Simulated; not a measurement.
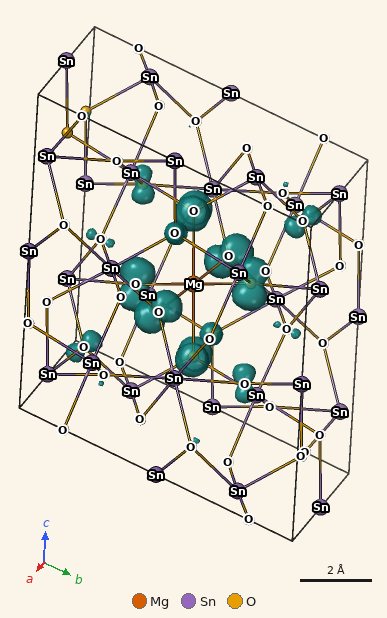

The picture shows: Mg on a tin site in SnO2 (48-site supercell, relaxed). Spin density (up less down): teal surfaces at +0.06, none at −0.06 e/Å³, in the supercell (defect at the centre) seen slightly off an axis.

Host space group Pa-3; k mesh 2×2×2, Gaussian smearing of 0.05 eV; spin-polarised. The host cell comes from a database of computed structures, not from a measurement. Periodic copies of the defect are only 9.0 Å apart, so its states may overlap. The defect started at one place with small seeded moments; other sites and spin states weren't tried.

Computed with DFT PBE, scalar-relativistic, plane waves, PAW.

Core electrons are frozen (PAW), so the fields are smoothed inside the atomic spheres.

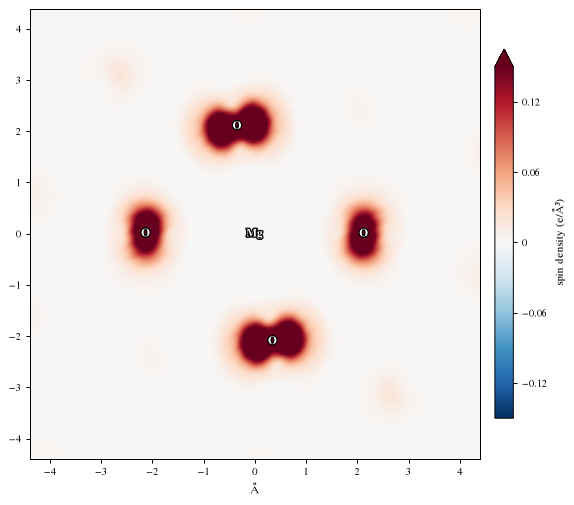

Second picture: a map on a plane through the defect site (centre) and two of its neighbours; periodic copies of the defect may show near the edges.

> How large is the moment, and where does it sit?

The supercell carries 2.0 μB.
The unpaired spin is localised: about 65 % of it stands above the even share that like atoms far from the site hold, and about 60 % lies on the seven atoms within 2.2 Å of the site, out of 48. The largest shares are on six O atoms 2.1 Å from the site (60 % together).
Shares are sums over atomic cells sized by the Bader volumes.
Semilocal functionals tend to spread such a state over equivalent atoms; it may sit on fewer of them in truth.
Semilocal functionals spread out holes in oxides and halides, where they can trap themselves on one or two anions.

Run times: 120 s (neutral defect) and 4.8 s (perfect supercell), on 4 threads of Intel(R) Xeon(R) 6975P-C (Granite Rapids) (shared host).
